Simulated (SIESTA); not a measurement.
# Energy of SnS₂ along an even scaling of the cell

System: SnS₂ (P6₃mc, 6 atoms in the cell).
Method: Kohn-Sham DFT of a periodic cell, PBEsol, PseudoDojo 0.4 standard, converted to PSML, no spin polarisation (SIESTA 5.4.2).

The 7 runs differ only in the geometry, by an even scaling of the cell at fixed fractional positions. The structure derives from a Materials Project entry.

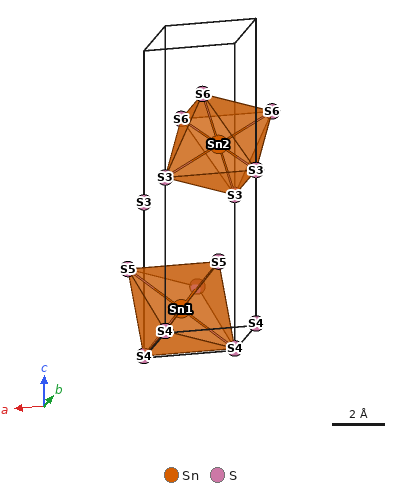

Figure 1. The structure of run 4 (polyhedral view of the cell of the calculation, seen at an oblique angle; polyhedra are completed across the faces of the cell; atoms are numbered from 1 in the order of the input). An atom can appear more than once, as a periodic image.

### Input of run 4
```
SystemName                      SnS2
SystemLabel                     SnS2
NumberOfSpecies                 2
NumberOfAtoms                   6
%block ChemicalSpeciesLabel
  1  50 Sn
  2  16 S
%endblock ChemicalSpeciesLabel

LatticeConstant                 1.0 Ang
%block LatticeVectors
     3.6758468805     0.0000000000     0.0000000000
    -1.8379234402     3.1833767789     0.0000000000
     0.0000000000     0.0000000000    12.3389486200
%endblock LatticeVectors
AtomicCoordinatesFormat         Fractional
%block AtomicCoordinatesAndAtomicSpecies
     0.6666666667     0.3333333333     0.1250100700  1  Sn
     0.3333333333     0.6666666667     0.6250100700  1  Sn
     0.0000000000     0.0000000000     0.5065878100  2  S
     0.0000000000     0.0000000000     0.0065878100  2  S
     0.3333333333     0.6666666667     0.2434041200  2  S
     0.6666666667     0.3333333333     0.7434041200  2  S
%endblock AtomicCoordinatesAndAtomicSpecies

%block kgrid.MonkhorstPack
    8   0   0  0.0
    0   8   0  0.0
    0   0   3  0.0
%endblock kgrid.MonkhorstPack
XC.Functional                   GGA
XC.Authors                      PBEsol
PAO.BasisSize                   DZP
PAO.EnergyShift                 0.003 Ry
Mesh.Cutoff                     500 Ry
OccupationFunction              FD
ElectronicTemperature           0.05 eV
MaxSCFIterations                120
SCF.MustConverge                false
SCF.Mixer.Method                Pulay
SCF.Mixer.Weight                0.25
SCF.Mixer.History               8
SCF.DM.Tolerance                5.0e-05
SCF.H.Tolerance                 1.0e-03 eV
WriteForces                     true
Charge.Mulliken                 end
Charge.Hirshfeld                end
Charge.Voronoi                  end
SaveRho                         true
SaveElectrostaticPotential      true
%block PAO.Basis
  Sn 4
  n=5 0 2
    6.406 0.000
  n=5 1 2
    8.599 0.000
  n=4 2 2
    3.767 0.000
  n=5 2 1
    8.599
%endblock PAO.Basis
```

Command:
```bash
siesta < SnS2.fdf > SnS2.out 2>&1
```

Run 3 has the same physical settings and fractional positions; its lattice vectors (Å) are:
```
   3.651176    0.000000    0.000000
  -1.825588    3.162011    0.000000
   0.000000    0.000000   12.256134
```

### Results, with one run withheld

| run | volume per atom (Å³) | free energy per atom, from the lowest run given (meV) | pressure (GPa) | gap on the mesh (eV) |
| --- | --- | --- | --- | --- |
| 1 | 22.620 | 31.75 | 6.36 | 1.41 |
| 2 | 23.102 | 15.74 | 4.34 | 1.37 |
| 3 | 23.583 | ? | ? | ? |
| 4 | 24.064 | 0.46 | 0.89 | 1.29 |
| 5 | 24.546 | 0.00 | −0.57 | 1.25 |
| 6 | 25.027 | 3.70 | −1.86 | 1.21 |
| 7 | 25.508 | 11.02 | −2.99 | 1.17 |

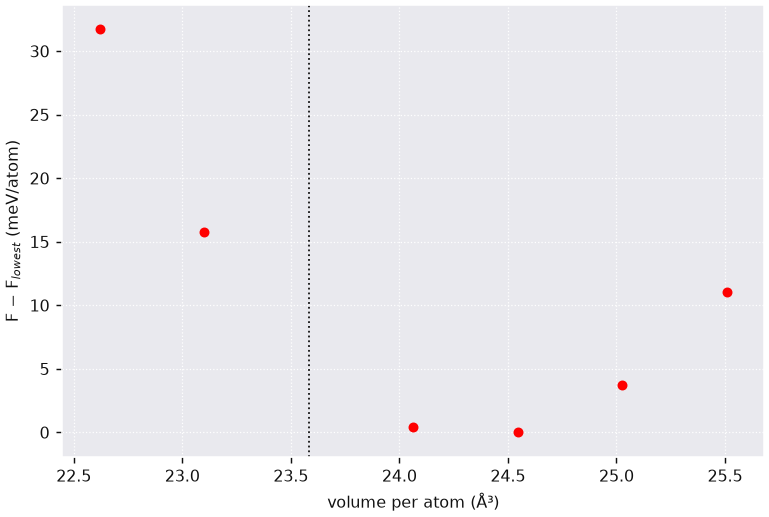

Figure 2. Free energy per atom of the runs given; the dotted line marks run 3.

Fit the runs given and predict run 3.

A cubic polynomial in V^(−2/3) (the Birch–Murnaghan form), fitted to the 6 runs given, misses them by at most 0.02 meV per atom. With x = V^(−2/3) − 0.11983 Å⁻², it reads F = 0.24088 + 1415.8 x + 8.8116e+05 x² + 2.5054e+06 x³ (meV per atom). At run 3 it gives 5.52 meV per atom, and the run itself gives 5.49. The slope of the fit gives a pressure −dF/dV of 2.51 GPa there, and the run prints 2.51 GPa. The fit has its minimum at 24.353 Å³ per atom, where V d²F/dV² gives 72.5 GPa. Cell shape and fractional positions are held, so this is the stiffness under even scaling; the relaxed bulk modulus wasn't computed and can be far lower in a crystal of layers, chains or molecules like this one. The gap on the mesh goes, without turning, from 1.41 eV in run 1 to 1.17 eV in run 7; run 3 has 1.33 eV. These are gaps of this functional on this mesh, which can miss the band edges; they aren't the measured gap.

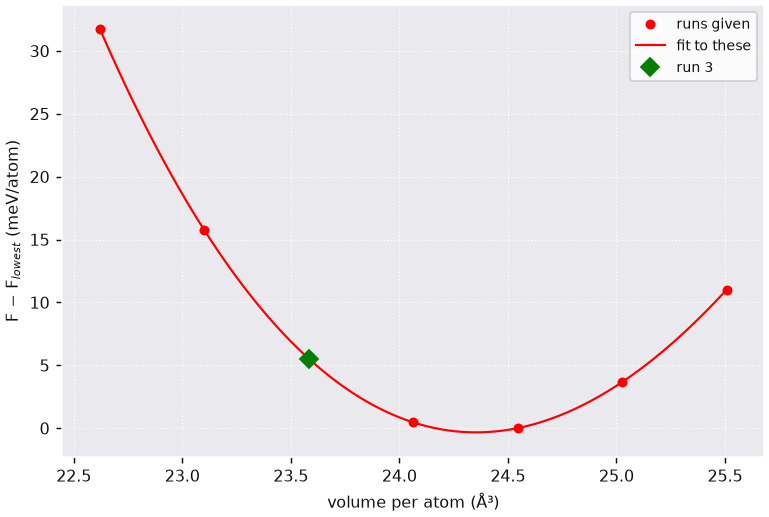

Figure 3. The fit and the withheld run.

### Some lines of the output (run 3)
```
[...]
outcell: Cell volume (Ang**3)        :    141.4978
stepf: Fermi-Dirac step function
siesta: Etot    =     -5477.335977
siesta: FreeEng =     -5477.335977
        iscf     Eharris(eV)        E_KS(eV)     FreeEng(eV)     dDmax    Ef(eV) dHmax(eV)
siesta: E_KS(eV) =            -5479.2224
siesta: E_KS - E_eggbox =     -5479.2224
siesta: Etot    =     -5479.222440
siesta: FreeEng =     -5479.222440
siesta:         Fermi =      -5.383564
siesta: Cell volume =        141.497800 Ang**3
    Orbital volume contribution        =           5.227116 eV
```

Notes: Points of doubt noted for this run: mulliken charges of long orbitals. With a small basis of atomic orbitals these values can differ much from converged plane-wave results.

Timing: 7 timed runs behind this (PBEsol single point; inputs of 6 atoms) took 90 s to 1.7 min of wall time each (median 95 s), on one thread of Intel Xeon Platinum 8259CL (Skylake/Cascade Lake). The hosts were shared, so the times are rough.
